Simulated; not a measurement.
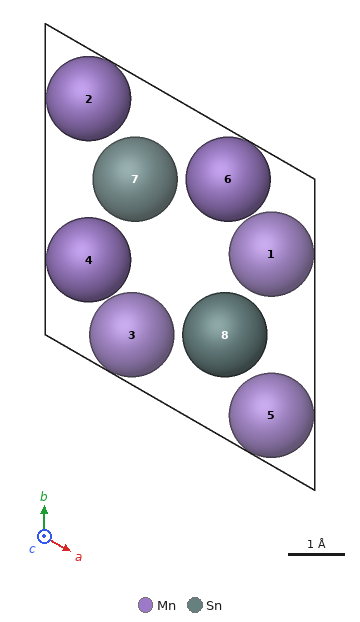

Fig. 1: The structure (spheres-only view of the cell of the calculation, along the c axis; atoms are numbered from 1 in the order of the input).

**Band-structure calculation, with input and output: Mn3Sn (part 1 of 2)**

Mn3Sn (P6₃/mmc, 8 atoms in the cell), computed with DFT LDA, scalar-relativistic, plane waves, PAW, spin-polarised.

The structure derives from an entry of the Crystallography Open Database. Figures and captions count atoms from 1; the log counts them from 0 in places.

### What the program printed
```
Warning: the band count 79 (scf.n_extra_bands) hosts the net moment |M| = 19.1600 μB (N_el = 118) but caps the reachable moment at 2·n_bands − N_el = 40.0000 μB, below the 83 bands that the automatic rule leaves for it — a moment growing past the seed, or the majority channel's smearing tail, pins there with fewer empty majority states than that count leaves; raise or omit scf.n_extra_bands unless the cap is intended
scf.n_extra_bands = 20 over 59 filled bands (N_el = 118.0): the run solves 79 bands
Engine: dft, aarch64-unknown-linux-gnu
Pseudopotentials: kind: paw
Pseudopotential: Mn, paw, valence charge 15, recommended cutoff 420 eV (normal), Mn.paw
Pseudopotential: Sn, paw, valence charge 14, recommended cutoff 420 eV (normal), Sn.paw
Functional definition: SPW92
  exchange = slater_x
  correlation = pw_c
Crystal: 8 atoms, lattice volume = 120.466 Å³
Basis set: ecut = 420 eV, 2343 PW (Γ)
Bands: 79, of which v1, the nominal top of the filled ones, is band 59 counted from 1 (58 counted from 0)
Symmetry: 24 space group operations
Space group: P63/mmc (ITA 194), of the structure as read, at distance tolerance 4.9e-5 Å
Magnetic group: BNS 194.263 (UNI 1493), of the structure as read, at distance tolerance 4.9e-5 Å
k-points: 35 of 288
Non-local potential: Mn, projectors of the file, l = 0: 3, l = 1: 2, l = 2: 3, l = 3: 1
Non-local potential: Sn, projectors of the file, l = 0: 2, l = 1: 2, l = 2: 2, l = 3: 2
PAW form: soft (Blöchl's): semilocal exchange-correlation on the pseudo side does not see the compensation charge
PAW frozen core: Mn, regenerated for the run's functional, and the local potential with it (the file was generated under x = pbe(κ = 0.804, μ = 0.2195149727645171), c = pbe(β = 0.06672455060314922))
PAW frozen core: Sn, regenerated for the run's functional, and the local potential with it (the file was generated under x = pbe(κ = 0.804, μ = 0.2195149727645171), c = pbe(β = 0.06672455060314922))
PAW one-centre angular grid: Mn, 590 points (default); XC on 64 Gauss nodes
PAW one-centre angular grid: Sn, 590 points (default); XC on 64 Gauss nodes
Initial density: superposition of atomic densities (chi_scale 0.1, normalization cell)
Starting moments: Σ|m| = 19.72 μB on 8 of 8 sites
Initial wavefunctions: pseudopotential atomic-orbital guess
Functional: x = slater, c = lda
SCF iter   1: F=—  HF=-34802.278888 eV  |F-HF|=—  |Δ(HF+E_count)|=         —  Δρ=1.16e-1 (↑1.16e-1 ↓6.97e-2)  dr2=4.72e0  dr2_m=9.05e0  M=11.563 μB ∫|m|=11.989 μB  β_m=0.30  ethr=3.10e-3  ⟨swp⟩=5.9  Hψ=19298  notcnv=0  defer=24
Mixer restart at iter 1: flushing history
preconditioner: auto → Kerker (q_TF=auto, 2.719 Å⁻¹)  [metal: Δε(μ)=0.009 eV  Ē_g=10.464 eV  σ=0.100 eV  W_gap=0.05  n_scr=44 (ndim 8)  ℏωp=28.3 eV  f_vac=0.000  D(μ)=10.70/eV (n_scr^D=136)]
spin=Collinear: Kerker preconditioning applied to the charge; magnetization (m = ρ↑ − ρ↓) channel mixes plain (no charge-response kernel on spin).
SCF iter   2: F=—  HF=-34800.279690 eV  |F-HF|=—  |Δ(HF+E_count)|=    2.00e0  Δρ=4.12e-2 (↑4.12e-2 ↓3.96e-2)  dr2=1.73e0  dr2_m=1.65e0  M=13.272 μB ∫|m|=13.744 μB  β_m=0.40  ethr=3.10e-3  ⟨swp⟩=2.4  Hψ=8211  notcnv=0  defer=452
SCF iter   3: F=—  HF=-34802.325825 eV  |F-HF|=—  |Δ(HF+E_count)|=    2.05e0  Δρ=1.82e-2 (↑9.59e-3 ↓1.82e-2)  dr2=1.09e0  dr2_m=1.43e-1  M=13.817 μB ∫|m|=14.334 μB  β_m=0.68  ethr=1.47e-3  ⟨swp⟩=2.0  Hψ=6449  notcnv=0  defer=452
SCF iter   4: F=—  HF=-34803.509940 eV  |F-HF|=—  |Δ(HF+E_count)|=    1.18e0  Δρ=9.25e-3 (↑9.25e-3 ↓3.09e-3)  dr2=2.51e-1  dr2_m=2.65e-2  M=14.008 μB ∫|m|=14.563 μB  β_m=0.81  ethr=9.21e-4  ⟨swp⟩=3.0  Hψ=9269  notcnv=0  defer=383
SCF iter   5: F=—  HF=-34803.424232 eV  |F-HF|=—  |Δ(HF+E_count)|=   8.57e-2  Δρ=1.04e-2 (↑1.04e-2 ↓3.10e-3)  dr2=5.24e-2  dr2_m=4.65e-2  M=13.412 μB ∫|m|=13.952 μB  β_m=0.91  ethr=2.13e-4  ⟨swp⟩=2.0  Hψ=8283  notcnv=0  defer=381
SCF iter   6: F=—  HF=-34803.450476 eV  |F-HF|=—  |Δ(HF+E_count)|=   2.62e-2  Δρ=7.11e-3 (↑7.11e-3 ↓1.74e-3)  dr2=3.35e-2  dr2_m=1.93e-2  M=13.419 μB ∫|m|=13.952 μB  β_m=0.95  ethr=4.44e-5  ⟨swp⟩=1.6  Hψ=7027  notcnv=0  defer=375
SCF iter   7: F=—  HF=-34803.445339 eV  |F-HF|=—  |Δ(HF+E_count)|=   5.14e-3  Δρ=6.09e-4 (↑6.09e-4 ↓5.19e-4)  dr2=6.34e-5  dr2_m=3.24e-4  M=13.619 μB ∫|m|=14.155 μB  β_m=0.97  ethr=2.84e-5  ⟨swp⟩=2.0  Hψ=7983  notcnv=0  defer=378
SCF iter   8: F=—  HF=-34803.445382 eV  |F-HF|=—  |Δ(HF+E_count)|=   4.26e-5  Δρ=3.88e-4 (↑3.88e-4 ↓3.41e-4)  dr2=1.03e-5  dr2_m=1.44e-4  M=13.645 μB ∫|m|=14.183 μB  β_m=0.94  ethr=5.37e-8  ⟨swp⟩=2.0  Hψ=9325  notcnv=0  defer=378
SCF iter   9: F=—  HF=-34803.445371 eV  |F-HF|=—  |Δ(HF+E_count)|=   1.11e-5  Δρ=3.53e-4 (↑3.53e-4 ↓1.51e-4)  dr2=5.26e-5  dr2_m=6.69e-5  M=13.662 μB ∫|m|=14.200 μB  β_m=0.97  ethr=8.75e-9  ⟨swp⟩=2.1  Hψ=9143  notcnv=0  defer=378
SCF iter  10: F=—  HF=-34803.445356 eV  |F-HF|=—  |Δ(HF+E_count)|=   1.43e-5  Δρ=1.34e-5 (↑6.89e-6 ↓1.34e-5)  dr2=2.49e-7  dr2_m=7.01e-8  M=13.654 μB ∫|m|=14.192 μB  β_m=0.94  ethr=8.75e-9  ⟨swp⟩=2.0  Hψ=9541  notcnv=0  defer=378
SCF iter  11: F=—  HF=-34803.445356 eV  |F-HF|=—  |Δ(HF+E_count)|=   7.95e-8  Δρ=3.03e-6 (↑2.56e-6 ↓3.03e-6)  dr2=5.46e-9  dr2_m=7.69e-9  M=13.655 μB ∫|m|=14.193 μB  β_m=0.97  ethr=2.11e-10  ⟨swp⟩=2.0  Hψ=6970  notcnv=0  defer=378
SCF iter  12: F=-34803.445356 eV  HF=-34803.445356 eV  |F-HF|=2.55e-10  |Δ(HF+E_count)|=  5.46e-10  Δρ=4.08e-7 (↑3.06e-7 ↓4.08e-7)  dr2=3.47e-10  dr2_m=8.42e-12  M=13.655 μB ∫|m|=14.193 μB  ethr=4.63e-12  ⟨swp⟩=11.3  Hψ=36490  notcnv=0
SCF 1 converged in 12 iterations: F = -34803.445356 eV  dr2 = 3.47e-10
  greatest PAW one-centre occupation: 1.002 electrons in one spin orbital (limit 2), on the Mn atom at site 3 (counted from 0), in its partial waves of l = 1
Initial density: read from a saved state, or passed on in memory by an earlier SCF of this step, an earlier step, the calling program or the single point that the run made first
Starting moments: Σ|m| = 19.72 μB on 8 of 8 sites; this step starts from the density that it was given
Initial wavefunctions: those read from a saved state, or passed on in memory by an earlier step or the calling program
iter 1 solved again at ethr=1.00e-12 eV; its pass at ethr=8.47e-7 eV (dr2=3.47e-10 eV) is discarded
SCF iter   1: F=—  HF=-34803.445356 eV  |F-HF|=—  |Δ(HF+E_count)|=         —  Δρ=4.08e-7 (↑3.06e-7 ↓4.08e-7)  dr2=3.47e-10  dr2_m=8.42e-12  M=13.655 μB ∫|m|=14.193 μB  ethr=1.00e-12  ⟨swp⟩=1.0  Hψ=23130  notcnv=0
preconditioner: auto → Kerker (q_TF=auto, 2.719 Å⁻¹)  [metal: Δε(μ)=0.018 eV  Ē_g=10.734 eV  σ=0.100 eV  W_gap=0.10  n_scr=44 (ndim 8)  ℏωp=28.3 eV  f_vac=0.000  D(μ)=12.12/eV (n_scr^D=150)]
spin=Collinear: Kerker preconditioning applied to the charge; magnetization (m = ρ↑ − ρ↓) channel mixes plain (no charge-response kernel on spin).
SCF iter   2: F=—  HF=-34803.766411 eV  |F-HF|=—  |Δ(HF+E_count)|=   3.21e-1  Δρ=4.06e-2 (↑4.06e-2 ↓6.95e-3)  dr2=1.87e0  dr2_m=3.88e-1  M=16.164 μB ∫|m|=16.769 μB  ethr=8.47e-7  ⟨swp⟩=1.3  Hψ=27468  notcnv=0
SCF iter   3: F=—  HF=-34803.440176 eV  |F-HF|=—  |Δ(HF+E_count)|=   3.26e-1  Δρ=9.23e-3 (↑9.23e-3 ↓1.61e-3)  dr2=9.09e-2  dr2_m=2.72e-2  M=16.273 μB ∫|m|=16.878 μB  ethr=1.05e-6  ⟨swp⟩=2.0  Hψ=18733  notcnv=0
SCF iter   4: F=—  HF=-34803.433531 eV  |F-HF|=—  |Δ(HF+E_count)|=   6.64e-3  Δρ=2.47e-3 (↑2.47e-3 ↓7.48e-4)  dr2=5.67e-3  dr2_m=2.66e-3  M=15.698 μB ∫|m|=16.288 μB  ethr=8.47e-7  ⟨swp⟩=1.3  Hψ=17270  notcnv=0
SCF iter   5: F=—  HF=-34803.445363 eV  |F-HF|=—  |Δ(HF+E_count)|=   1.18e-2  Δρ=2.38e-4 (↑1.24e-4 ↓2.38e-4)  dr2=1.21e-4  dr2_m=2.08e-5  M=13.697 μB ∫|m|=14.238 μB  ethr=8.47e-7  ⟨swp⟩=1.5  Hψ=16562  notcnv=0
an SCF towards Hund's moment on open shells that bore less, with the run's symmetry operations kept, reached no lower state that the run goes on to. This is no proof of a minimum
iter 1 solved again at ethr=2.08e-12 eV; its pass at ethr=8.47e-7 eV (dr2=2.45e-9 eV) is discarded
SCF iter   1: F=—  HF=-34803.445356 eV  |F-HF|=—  |Δ(HF+E_count)|=         —  Δρ=4.09e-7 (↑3.06e-7 ↓4.09e-7)  dr2=3.47e-10  dr2_m=8.42e-12  M=13.655 μB ∫|m|=14.193 μB  ethr=2.08e-12  ⟨swp⟩=1.3  Hψ=58074  notcnv=0
spin=Collinear: Kerker preconditioning applied to the charge; magnetization (m = ρ↑ − ρ↓) channel mixes plain (no charge-response kernel on spin).
SCF iter   2: F=—  HF=-34803.691762 eV  |F-HF|=—  |Δ(HF+E_count)|=   2.46e-1  Δρ=3.42e-2 (↑3.42e-2 ↓6.66e-3)  dr2=1.43e0  dr2_m=2.57e-1  M=15.849 μB ∫|m|=16.439 μB  ethr=8.47e-7  ⟨swp⟩=1.4  Hψ=27161  notcnv=0
SCF iter   3: F=—  HF=-34803.428909 eV  |F-HF|=—  |Δ(HF+E_count)|=   2.63e-1  Δρ=5.30e-3 (↑5.30e-3 ↓1.60e-3)  dr2=1.96e-2  dr2_m=1.22e-2  M=16.309 μB ∫|m|=16.915 μB  ethr=8.47e-7  ⟨swp⟩=1.9  Hψ=18512  notcnv=0
SCF iter   4: F=—  HF=-34803.438012 eV  |F-HF|=—  |Δ(HF+E_count)|=   9.10e-3  Δρ=1.36e-3 (↑1.36e-3 ↓1.14e-3)  dr2=1.91e-4  dr2_m=1.66e-3  M=14.821 μB ∫|m|=15.391 μB  ethr=8.47e-7  ⟨swp⟩=1.4  Hψ=15293  notcnv=0
WARN: an SCF from ferrimagnetic starting moments (3.24, -3.24, 3.24, 3.24, -3.24, 3.24, -0.14, -0.14 Bohr magnetons, atom by atom) was not made, by what the run has read of turns of its moments that order reads lower: the deck asks for what bars it, or types moments that do (magnetization.spin_polarized, in the input reference, names some of the keys), or the run goes by scf.lower_state_search: light, the default, which as a rule tries one only behind a close that has lost an order of both signs, or on which an open d or half-filled 4f shell of a PAW file has lost a moment that was set nearer to Hund's than to what is left; or, under a Hubbard U, one that names an f shell that the input leaves bare beside given moments, or a larger moment for a shell of low spin that is given one. standard, with a start from the atoms, tries one behind each close (in a relaxation, ahead of its steps or at their end). To set out from that order, type those moments (crystal.atoms[].spin; where shells were raised to Hund's moment, beside crystal.symmetry.detect: false) under scf.lower_state_search: light. The bands of the close that named these starting moments, or of the one ahead of a search that led to it (under cold or Methfessel-Paxton smearing those of the Gaussian ahead of it) read a cost of -1213.02 meV for the turn to them, carried on from a small turn (-1213.02 by the pairs of d shells alone)
NSCF: frozen V_eff on 129 k-points
NSCF: frozen V_eff on 84 k-points
SCF converged after 12 iterations
Magnetization: 13.6554 μB (65.8277 up, 52.1723 down)
Absolute magnetization: 14.1995 μB (∫|ρ↑−ρ↓|, with the PAW one-centre terms)
Spin contamination: 0.1785 ħ² per cell (⟨S²⟩ above its minimum at these occupations)
Per-site moments (μB) at R_I (Å): [(2.2475571852593155, 1.108857119114442), (2.247557185259316, 1.1088571191144418), (2.2475571852593133, 1.108857119114442), (2.2475571852593137, 1.108857119114442), (2.247557185259317, 1.108857119114442), (2.2475571852593137, 1.1088571191144418), (-0.08273242800341801, 1.1504046712660825), (-0.08273242800341811, 1.1504046712660825)]
Free energy (F): -34803.445356 eV
Harris-Foulkes:  -34803.445356 eV  (|F-HF|=2.55e-10)
Internal energy: -34803.384780 eV  (E = F + TS)
E sigma→0 (E₀):  -34803.415068 eV
Entropy (-TS):   -0.060577 eV (-7.572 meV/atom)
Fermi energy:    15.346004 eV
--- Per-component energies (eV) ---
  E_band       = -1366.602097
  E_kinetic    = 2210.603634
  E_local      = -12435.945128  (includes V_loc(G=0)·N_el)
  E_nonlocal   = 1431.005703
  E_hartree    = 5510.951945
  E_xc         = -1432.461148
  E_vxc        = -1065.780905  (∫ρ·V_xc dr)
  E_paw        = -15459.313768  (= ΣΔE_a)
  E_vpaw       = -2528.388289  (= ΣTr[D̂ρ^β])
  E_aug_tail   = -0.000063  (compensation charges beyond the density's cutoff)
  E_ewald      = -14631.379468
  E_core_change = 3.153515  (= ΣΔE_core)
  E_smearing   = -0.060577  (= −TS)
  E_closure    = 0.000000  (closes the sum)
  Σ components = -34803.445356   (vs F -34803.445356, Δ=0.00e0)
--- Forces (eV/Å), atoms counted from 1 ---
  atom   1  Mn    -0.00000000     0.72478193    -0.00000000
  atom   2  Mn    -0.62767956     0.36239097    -0.00000000
  atom   3  Mn    -0.62767956    -0.36239097     0.00000000
  atom   4  Mn    -0.00000000    -0.72478193     0.00000000
  atom   5  Mn     0.62767956    -0.36239097     0.00000000
  atom   6  Mn     0.62767956     0.36239097    -0.00000000
  atom   7  Sn    -0.00000000    -0.00000000     0.00000000
  atom   8  Sn     0.00000000     0.00000000    -0.00000000
  max |Σ_I F_I| component: 1.08e-16 eV/Å
--- Stress (GPa, compression-positive) ---
      -19.711215       0.000000       0.000000
       -0.000000     -19.711215       0.000000
        0.000000       0.000000     -20.793504
  P = ⅓ Tr σ = -20.0720 GPa (-200.720 kbar)
--- Band table (eV; the first three rows and the last of 70) ---
```

The LDA single point behind this (8 atoms in its input) needed 7.2 min of wall time on 2 threads of Arm Neoverse V1, with a peak memory of 2.1 GiB. The command was `dft run input.yaml --threads 2 --pin off --max-ram 5120MiB --backend cpu --events-out ev --progress --plain --runs-dir out`. The machine was shared, and the program was a development build.
